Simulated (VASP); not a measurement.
**Geometry relaxation, with input and output: BP**

The run: geometry relaxation of BP (2 atoms in the cell). Method and program: Kohn-Sham DFT of a periodic cell, r2SCAN, VASP PAW PBE potentials, recommended, no spin polarisation (VASP 6.6.1).

The structure derives from an entry of the Crystallography Open Database.

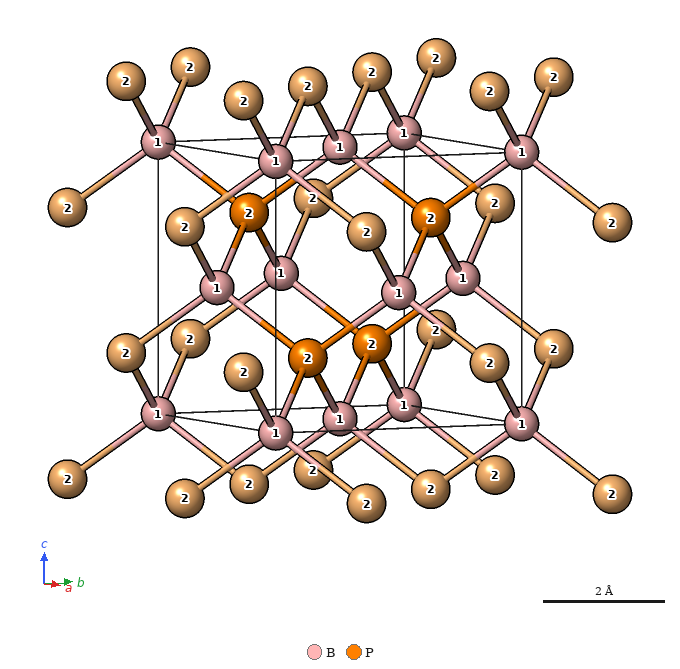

Figure 1. The structure as given in the input (ball-and-stick view of the cell 4 times as large as that of the calculation, set on its symmetry axes, seen at an oblique angle; neighbours outside the cell are drawn fainter; atoms are numbered from 1 in the order of the input).

**Key numbers**

```json
{"quantity": "outcome", "value": "converged"}
{"quantity": "space group (tolerance 0.01 Å)", "value": "F-43m (216)"}
{"quantity": "electrons treated", "value": "8"}
{"quantity": "free energy", "value": "−17.3139 eV"}
{"quantity": "Fermi energy", "value": "7.567 eV"}
{"quantity": "gap on the k-point mesh", "value": "1.44 eV"}
{"quantity": "pressure", "value": "0.01 GPa"}
{"quantity": "final volume", "value": "23.27 Å³"}
{"quantity": "largest force (length of the vector)", "value": "under 0.001 eV/Å"}
{"quantity": "hardware", "value": "1 thread of Intel Xeon (Granite Rapids), 176 GiB of memory available, shared host"}
{"quantity": "wall time", "value": "32 s"}
{"quantity": "peak memory", "value": "0.16 GiB"}
```

**INCAR**
```
SYSTEM = BP
PREC = Accurate
ENCUT = 600
EDIFF = 1E-7
ISMEAR = 0
SIGMA = 0.03
LREAL = .FALSE.
LASPH = .TRUE.
NELM = 80
ALGO = Normal
ISIF = 2
LWAVE = .FALSE.
LCHARG = .FALSE.
METAGGA = R2SCAN
LMIXTAU = .TRUE.
IBRION = 2
NSW = 40
EDIFFG = -0.01
```

**KPOINTS**
```
Automatic mesh
0
G
  10 10 10
  0 0 0
```

**POSCAR**
```
BP                                      
1.0
    0.0000000000      2.2660186101      2.2660186101
    2.2660186101      0.0000000000      2.2660186101
    2.2660186101      2.2660186101      0.0000000000
  B               P             
     1     1
Direct
     0.0000000000000000    0.0000000000000000    0.0000000000000000
     0.2500000000000000    0.2500000000000000    0.2500000000000000
```

Launched with:
```bash
cat potpaw_PBE.64/B/POTCAR potpaw_PBE.64/P/POTCAR > POTCAR
mpirun -np 1 vasp_std > vasp.out
```

**OSZICAR**
```
N       E                     dE             d eps       ncg     rms          rms(c)
DAV:   1     0.845264549079E+01    0.84526E+01   -0.45033E+03   752   0.103E+03
DAV:   2    -0.188995370949E+02   -0.27352E+02   -0.25671E+02  1208   0.122E+02
DAV:   3    -0.191829054610E+02   -0.28337E+00   -0.28337E+00   848   0.165E+01
DAV:   4    -0.191836123310E+02   -0.70687E-03   -0.70687E-03  1216   0.870E-01
DAV:   5    -0.191836126616E+02   -0.33066E-06   -0.33066E-06   856   0.144E-02    0.796E+00
DAV:   6    -0.172842628583E+02    0.18993E+01   -0.13009E+00  1128   0.821E+00    0.488E+00
DAV:   7    -0.171667496560E+02    0.11751E+00   -0.46974E-01   752   0.483E+00    0.123E+00
DAV:   8    -0.171778136354E+02   -0.11064E-01   -0.22302E-01   824   0.468E+00    0.542E-01
DAV:   9    -0.172790727221E+02   -0.10126E+00   -0.15935E-02   912   0.123E+00    0.323E-01
DAV:  10    -0.172847883014E+02   -0.57156E-02   -0.74321E-04  1008   0.288E-01    0.292E-01
DAV:  11    -0.173129196032E+02   -0.28131E-01   -0.75458E-03   752   0.104E+00    0.615E-02
DAV:  12    -0.173136797501E+02   -0.76015E-03   -0.27488E-03  1088   0.577E-01    0.521E-02
DAV:  13    -0.173137420940E+02   -0.62344E-04   -0.46816E-05   768   0.775E-02    0.292E-02
DAV:  14    -0.173137822668E+02   -0.40173E-04   -0.25471E-05   832   0.700E-02    0.206E-02
DAV:  15    -0.173139125283E+02   -0.13026E-03   -0.11635E-04   760   0.114E-01    0.264E-03
DAV:  16    -0.173139172515E+02   -0.47232E-05   -0.36116E-06  1032   0.217E-02    0.424E-03
DAV:  17    -0.173139171019E+02    0.14961E-06   -0.16076E-07   872   0.509E-03    0.224E-03
DAV:  18    -0.173139177524E+02   -0.65055E-06   -0.18934E-07   712   0.431E-03    0.129E-03
DAV:  19    -0.173139174113E+02    0.34111E-06   -0.54709E-08   376   0.227E-03    0.139E-03
DAV:  20    -0.173139174342E+02   -0.22835E-07   -0.43400E-09   376   0.632E-04
   1 F= -.17313917E+02 E0= -.17313917E+02  d E =-.173139E+02
```

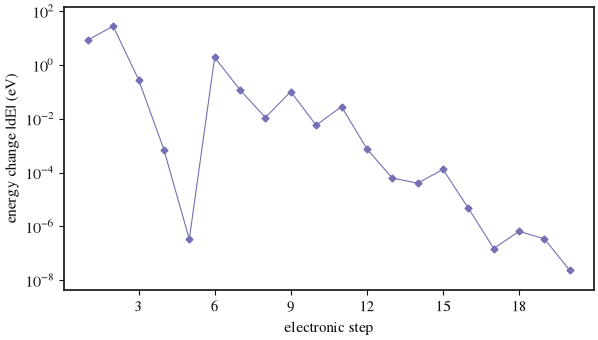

Figure 2. Convergence of the self-consistent field: energy change |dE| against the electronic step. It takes 20 electronic steps. The density is held fixed in the first few steps, and dE rises again when its update begins.

**Parts of OUTCAR**
```
SYSTEM = BP
   PREC = Accurate
   ENCUT = 600
   EDIFF = 1E-7
   ISMEAR = 0
   LREAL = .FALSE.
   LASPH = .TRUE.
   NELM = 80
   ISIF = 2
   METAGGA = R2SCAN
   IBRION = 2
   NSW = 40
   EDIFFG = -0.01

 ion  position               nearest neighbor table
   1  0.000  0.000  0.000-   2 1.96   2 1.96   2 1.96   2 1.96
   2  0.250  0.250  0.250-   1 1.96   1 1.96   1 1.96   1 1.96

  LATTYP: Found a face centered cubic cell.
 ALAT       =     4.5320372202

  Lattice vectors:

 A1 = (   0.0000000000,   2.2660186101,   2.2660186101)
 A2 = (   2.2660186101,   0.0000000000,   2.2660186101)
 A3 = (   2.2660186101,   2.2660186101,   0.0000000000)

Analysis of symmetry for initial positions (statically):
=====================================================================
 Subroutine PRICEL returns:
 Original cell was already a primitive cell.

 Routine SETGRP: Setting up the symmetry group for a
 face centered cubic supercell.

 Subroutine GETGRP returns: Found 24 space group operations
 (whereof 24 operations were pure point group operations)
 out of a pool of 48 trial point group operations.

The static configuration has the point symmetry T_d .

Analysis of symmetry for dynamics (positions and initial velocities):
=====================================================================
 Subroutine PRICEL returns:
 Original cell was already a primitive cell.

 Routine SETGRP: Setting up the symmetry group for a
 face centered cubic supercell.

 Subroutine GETGRP returns: Found 24 space group operations
 (whereof 24 operations were pure point group operations)
 out of a pool of 48 trial point group operations.

The dynamic configuration has the point symmetry T_d .

 Subroutine INISYM returns: Found 24 space group operations
 (whereof 24 operations are pure point group operations),
 and found     1 'primitive' translations

----------------------------------------------------------------------------------------

                                     Primitive cell

  volume of cell :      23.2713

  direct lattice vectors                    reciprocal lattice vectors
     0.000000000  2.266018610  2.266018610    -0.220651321  0.220651321  0.220651321
     2.266018610  0.000000000  2.266018610     0.220651321 -0.220651321  0.220651321
     2.266018610  2.266018610  0.000000000     0.220651321  0.220651321 -0.220651321

  length of vectors
     3.204634251  3.204634251  3.204634251     0.382179299  0.382179299  0.382179299

  position of ions in fractional coordinates (direct lattice)
     0.000000000  0.000000000  0.000000000
     0.250000000  0.250000000  0.250000000

  ion indices of the primitive-cell ions
   primitive index   ion index
                 1           1
                 2           2

----------------------------------------------------------------------------------------

 KPOINTS: Automatic mesh

Automatic generation of k-mesh.
 Grid dimensions read from file:
 generate k-points for:   10   10   10

 Generating k-lattice:

  Cartesian coordinates                     Fractional coordinates (reciprocal lattice)
    -0.022065132  0.022065132  0.022065132     0.100000000  0.000000000  0.000000000
     0.022065132 -0.022065132  0.022065132     0.000000000  0.100000000  0.000000000
     0.022065132  0.022065132 -0.022065132     0.000000000  0.000000000  0.100000000

  Length of vectors
     0.038217930  0.038217930  0.038217930

  Shift w.r.t. Gamma in fractional coordinates (k-lattice)
     0.000000000  0.000000000  0.000000000

 Subroutine IBZKPT returns following result:
 ===========================================

 Found     47 irreducible k-points:

 Following reciprocal coordinates:
            Coordinates               Weight
  0.000000  0.000000  0.000000      1.000000
  0.100000  0.000000  0.000000      8.000000
  0.200000  0.000000  0.000000      8.000000
  0.300000  0.000000  0.000000      8.000000
  0.400000  0.000000  0.000000      8.000000
  0.500000  0.000000  0.000000      4.000000
  0.100000  0.100000  0.000000      6.000000
  0.200000  0.100000  0.000000     24.000000
  0.300000  0.100000  0.000000     24.000000
  0.400000  0.100000  0.000000     24.000000
  0.500000  0.100000  0.000000     24.000000
 -0.400000  0.100000  0.000000     24.000000
 -0.300000  0.100000  0.000000     24.000000
 -0.200000  0.100000  0.000000     24.000000
 -0.100000  0.100000  0.000000     12.000000
  0.200000  0.200000  0.000000      6.000000
  0.300000  0.200000  0.000000     24.000000
  0.400000  0.200000  0.000000     24.000000
  0.500000  0.200000  0.000000     24.000000
 -0.400000  0.200000  0.000000     24.000000
 -0.300000  0.200000  0.000000     24.000000
 -0.200000  0.200000  0.000000     12.000000
  0.300000  0.300000  0.000000      6.000000
  0.400000  0.300000  0.000000     24.000000
 [... further k-points ...]
   k-points           NKPTS =     47   k-points in BZ     NKDIM =     47   number of bands    NBANDS=      8
   number of dos      NEDOS =    301   number of ions     NIONS =      2
   total plane-waves  NPLWV =  21952
   dimension x,y,z NGX =    28 NGY =   28 NGZ =   28
   dimension x,y,z NGXF=    56 NGYF=   56 NGZF=   56
   ions per type =               1   1
   NGX,Y,Z   is equivalent  to a cutoff of  14.53, 14.53, 14.53 a.u.
   NGXF,Y,Z  is equivalent  to a cutoff of  29.05, 29.05, 29.05 a.u.
 SYSTEM =  BP
   PREC   = accura    normal or accurate (medium, high low for compatibility)
   ISTART =      0    job   : 0-new  1-cont  2-samecut
   ICHARG =      2    charge: 1-file 2-atom 10-const
   ISPIN  =      1    spin polarized calculation?
   LNONCOLLINEAR =      F non collinear calculations
   LSORBIT =      F    spin-orbit coupling
   LASPH  =      T    aspherical Exc in radial PAW
   ENCUT  =  600.0 eV  44.10 Ry    6.64 a.u.   6.40  6.40  6.40*2*pi/ulx,y,z
   NELM   =     80;   NELMIN=  2; NELMDL= -5     # of ELM steps
   EDIFF  = 0.1E-06   stopping-criterion for ELM
   LREAL  =      F    real-space projection
   EDIFFG = -.1E-01   stopping-criterion for IOM
   NSW    =     40    number of steps for IOM
   IBRION =      2    ionic relax: 0-MD 1-quasi-New 2-CG
   NFREE  =      1    steps in history (QN), initial steepest desc. (CG)
   ISIF   =      2    stress and relaxation
   ISYM   =      2    0-nonsym 1-usesym 2-fastsym
   POTIM  = 0.5000    time-step for ionic-motion
   TEBEG  =    0.0;   TEEND  =   0.0 temperature during run
   PSTRESS=    0.0 pullay stress
   NELECT =       8.0000    total number of electrons
   NUPDOWN=      -1.0000    fix difference up-down
   EMIN   =  10.00;   EMAX   =-10.00  energy-range for DOS
   EFERMI =   0.00;   METHOD = LEGACY
   ISMEAR =     0;   SIGMA  =   0.03  broadening in eV -4-tet -1-fermi 0-gaus
   EFERMI_NEDOS =   21; number of points for ismear=-14 and -15
   IALGO  =     38    algorithm
   IMIX   =      4    mixing-type and parameters
     AMIX     =   0.40;   BMIX     =  1.00
     AMIX_MAG =   1.60;   BMIX_MAG =  1.00
  volume/ion in A,a.u.               =      11.64        78.52
  Fermi-wavevector in a.u.,A,eV,Ry     =   1.146827  2.167189 17.894557  1.315213
  Thomas-Fermi vector in A             =   2.283510
   LORBIT       =      0    0 simple, 1 ext, 2 COOP (PROOUT), +10 PAW based schemes
   METAGGA = R2SCAN    functional components
   LHFCALC =     F    Hartree Fock is set to
   AEXX    =    0.0000 exact exchange contribution
   IVDW    =     0    specifies the selected vdW correction
   LEPSILON=     F    determine dielectric tensor
   LRPA    =     F    only Hartree local field effects (RPA)
 conjugate gradient relaxation of ions
 non-spin polarized calculation
 Gauss-broadening in eV      SIGMA  =   0.03
  energy-cutoff  :      600.00
  volume of cell :       23.27
 maximum number of plane-waves:       794
 NGX is ok and might be reduce to    28
   NGX = 13   NGY = 13   NGZ = 13

 number of electron       8.0000000 magnetization

 Free energy of the ion-electron system (eV)
  ---------------------------------------------------
  ext. energy  EPLUGINS =         0.00000000
  ---------------------------------------------------
  free energy    TOTEN  =       -17.31391743 eV

  energy without entropy =      -17.31391743  energy(sigma->0) =      -17.31391743

 E-fermi :   7.5670     XC(G=0): -11.5186     alpha+bet :-14.2576

 val. band max:        7.4353529964   @ k =   0.0000   0.0000   0.0000
 cond. band min:       8.8771590867   @ k =   0.4000   0.4000   0.0000
 fundamental gap:      1.4418060903
 Fermi energy:         7.5670158615

 k-point     1 :       0.0000    0.0000    0.0000
  band No.  band energies     occupation
      1      -8.8597      2.00000
      2       7.4354      2.00000
      3       7.4354      2.00000
      4       7.4354      2.00000
      5      11.0826      0.00000
      6      11.0826      0.00000
      7      11.0826      0.00000
      8      15.5101      0.00000

 k-point     2 :       0.1000    0.0000    0.0000
  band No.  band energies     occupation
      1      -8.6697      2.00000
      2       6.0621      2.00000
      3       7.1226      2.00000
      4       7.1226      2.00000
      5      11.5181      0.00000
      6      11.5181      0.00000
      7      11.5766      0.00000
      8      16.0473      0.00000

 k-point     3 :       0.2000    0.0000    0.0000
  band No.  band energies     occupation
      1      -8.1071      2.00000
      2       3.5928      2.00000
      3       6.5282      2.00000
      4       6.5282      2.00000
      5      11.8329      0.00000
      6      12.2862      0.00000
      7      12.2862      0.00000
      8      17.2845      0.00000

 k-point     4 :       0.3000    0.0000    0.0000
  band No.  band energies     occupation
      1      -7.2031      2.00000
      2       1.1048      2.00000
      3       6.0076      2.00000
      4       6.0076      2.00000
      5      11.7567      0.00000
      6      12.6315      0.00000
      7      12.6315      0.00000
      8      18.2493      0.00000

 k-point     5 :       0.4000    0.0000    0.0000
  band No.  band energies     occupation
      1      -6.0768      2.00000
      2      -1.0264      2.00000
      3       5.6772      2.00000
      4       5.6772      2.00000
      5      11.6439      0.00000
      6      12.5508      0.00000
      7      12.5508      0.00000
      8      18.4204      0.00000

 [... the levels of 18 k-points are left out ...]

 k-point    24 :       0.4000    0.3000    0.0000
  band No.  band energies     occupation
      1      -5.7529      2.00000
      2       0.9045      2.00000
      3       3.1635      2.00000
      4       3.7104      2.00000
      5       9.4742      0.00000
      6      11.3841      0.00000
      7      17.6127      0.00000
      8      17.6242      0.00000

 [... further k-points ...]

------------------------ aborting loop because EDIFF is reached ----------------------------------------

  FORCE on cell =-STRESS in cart. coord.  units (eV):
  Direction    XX          YY          ZZ          XY          YZ          ZX
  --------------------------------------------------------------------------------------
  -------------------------------------------------------------------------------------
  Total        0.0008018      0.0008018      0.0008018      0.0000000      0.0000000     -0.0000000
  in kB        0.0552016      0.0552016      0.0552016      0.0000000      0.0000000     -0.0000000
  external PRESSURE =       0.0552016 kB  Pullay stress =       0.0000000 kB

 VOLUME and BASIS-vectors are now :
 -----------------------------------------------------------------------------
  energy-cutoff  :      600.00
  volume of cell :       23.27
      direct lattice vectors                 reciprocal lattice vectors
     0.000000000  2.266018610  2.266018610    -0.220651321  0.220651321  0.220651321
     2.266018610  0.000000000  2.266018610     0.220651321 -0.220651321  0.220651321
     2.266018610  2.266018610  0.000000000     0.220651321  0.220651321 -0.220651321

 POSITION                                       TOTAL-FORCE (eV/Angst)
 -----------------------------------------------------------------------------------
      0.00000      0.00000      0.00000        -0.000000      0.000000     -0.000000
      1.13301      1.13301      1.13301         0.000000     -0.000000      0.000000
 -----------------------------------------------------------------------------------
    total drift:                               -0.000000     -0.000000     -0.000000

  FREE ENERGIE OF THE ION-ELECTRON SYSTEM (eV)
  ---------------------------------------------------
  free  energy   TOTEN  =       -17.3139174342 eV

  energy  without entropy=      -17.3139174342  energy(sigma->0) =      -17.31391743

 reached required accuracy - stopping structural energy minimisation
```

**CONTCAR**
```
BP
   1.00000000000000
     0.0000000000000000    2.2660186101000002    2.2660186101000002
     2.2660186101000002    0.0000000000000000    2.2660186101000002
     2.2660186101000002    2.2660186101000002    0.0000000000000000
  B               P
     1     1
Direct
     0.0000000000000000    0.0000000000000000    0.0000000000000000
     0.2500000000000000    0.2500000000000000    0.2500000000000000

  0.00000000E+00  0.00000000E+00  0.00000000E+00
  0.00000000E+00  0.00000000E+00  0.00000000E+00
```
